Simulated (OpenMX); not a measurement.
## A series of single points on TiFe

System: TiFe (Pm-3m, 2 atoms in the cell).
Method: Kohn-Sham DFT of a periodic cell, PBE, OpenMX 2013 PBE set, spin-polarised (OpenMX 3.8.5).

The 7 runs differ only in the geometry, by an even scaling of the cell at fixed fractional positions. The structure derives from an entry of the Crystallography Open Database.

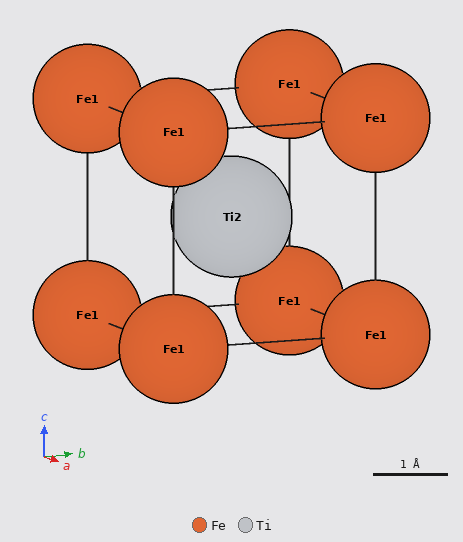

Figure 1. The structure of run 4 (spheres-only view of the cell of the calculation, seen slightly off an axis; atoms are numbered from 1 in the order of the input).

### Input of run 4
```
System.CurrrentDirectory             ./
System.Name                          TiFe
DATA.PATH                            ./DFT_DATA13
level.of.stdout                      1
level.of.fileout                     0
Species.Number                       2
<Definition.of.Atomic.Species
  Fe  Fe6.0H-s3p2d2          Fe_PBE13H
  Ti  Ti7.0-s3p2d2           Ti_PBE13
Definition.of.Atomic.Species>

Atoms.Number                         2
Atoms.SpeciesAndCoordinates.Unit     FRAC
<Atoms.SpeciesAndCoordinates
    1  Fe    0.0000000000    0.0000000000    0.0000000000   9.500  6.500
    2  Ti    0.5000000000    0.5000000000    0.5000000000   6.500  5.500
Atoms.SpeciesAndCoordinates>

Atoms.UnitVectors.Unit               Ang
<Atoms.UnitVectors
     2.9760000000    0.0000000000    0.0000000000
     0.0000000000    2.9760000000    0.0000000000
     0.0000000000    0.0000000000    2.9760000000
Atoms.UnitVectors>

scf.XcType                           GGA-PBE
scf.SpinPolarization                 on
scf.ElectronicTemperature            580.226
scf.energycutoff                     500.0
scf.maxIter                          160
scf.EigenvalueSolver                 band
scf.Kgrid                            9 9 9
scf.Mixing.Type                      rmm-diisk
scf.Init.Mixing.Weight               0.01
scf.Min.Mixing.Weight                0.001
scf.Max.Mixing.Weight                0.2
scf.Mixing.History                   40
scf.Mixing.StartPulay                15
scf.criterion                        1.0e-8
scf.stress.tensor                    on
MD.Type                              nomd
```

Command:
```bash
openmx TiFe.dat -nt 1 > TiFe.std
```

Run 2 has the same physical settings and fractional positions; its lattice vectors (Å) are:
```
   2.935779    0.000000    0.000000
   0.000000    2.935779    0.000000
   0.000000    0.000000    2.935779
```

### Results, with one run withheld

| run | volume per atom (Å³) | free energy per atom, from the lowest run given (meV) |
| --- | --- | --- |
| 1 | 12.388 | 17.83 |
| 2 | 12.651 | ? |
| 3 | 12.915 | 0.00 |
| 4 | 13.179 | 1.14 |
| 5 | 13.442 | 8.02 |
| 6 | 13.706 | 20.64 |
| 7 | 13.969 | 38.06 |

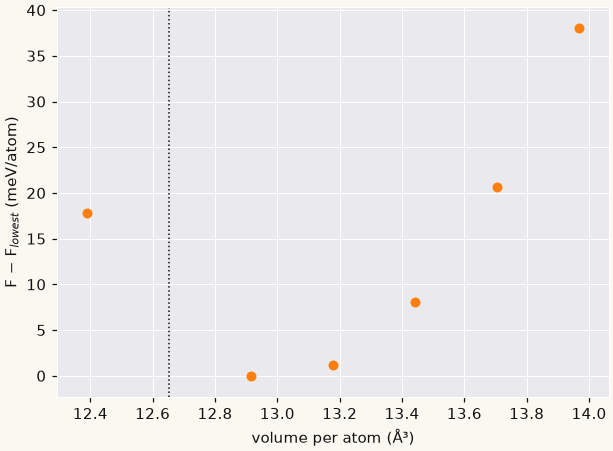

Figure 2. Free energy per atom of the runs given; the dotted line marks run 2.

Estimate the energy of run 2 from the others.

A cubic polynomial in V^(−2/3) (the Birch–Murnaghan form), fitted to the 6 runs given, misses them by at most 0.07 meV per atom. With x = V^(−2/3) − 0.17860 Å⁻², it reads F = 2.3913 − 2402.1 x + 5.347e+05 x² − 1.2717e+06 x³ (meV per atom). At run 2 it gives 5.43 meV per atom, and the run itself gives 5.18. The fit has its minimum at 13.001 Å³ per atom, where V d²F/dV² gives 189 GPa: the bulk modulus at this level, since symmetry fixes the shape and the positions.

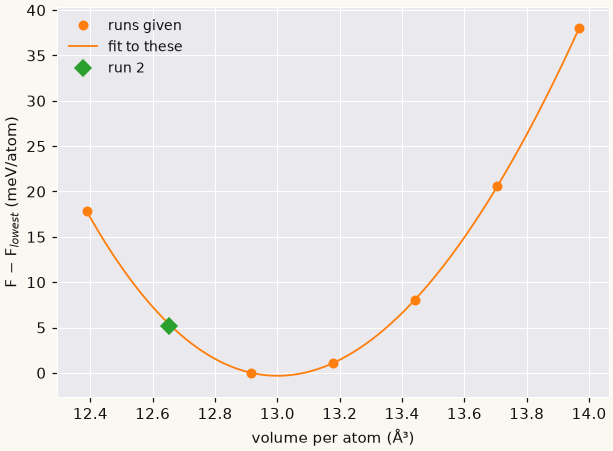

Figure 3. The fit and the withheld run.

### Some lines of the output (run 2)
```
[...]
  Cell_Volume =    170.752283775714 (Bohr^3)
        Total energy (Hartree) at MD = 1
   kloop=0
   kloop=1
   kloop=364
```

Notes: With a small basis of atomic orbitals these values can differ much from converged plane-wave results.

Run times: 7 timed runs behind this (PBE single point; inputs of 2 atoms) took 5.5 to 6.5 min of wall time each (median 6.1 min), on one thread of Intel Xeon 6975P-C (Granite Rapids). The hosts were shared with other jobs.
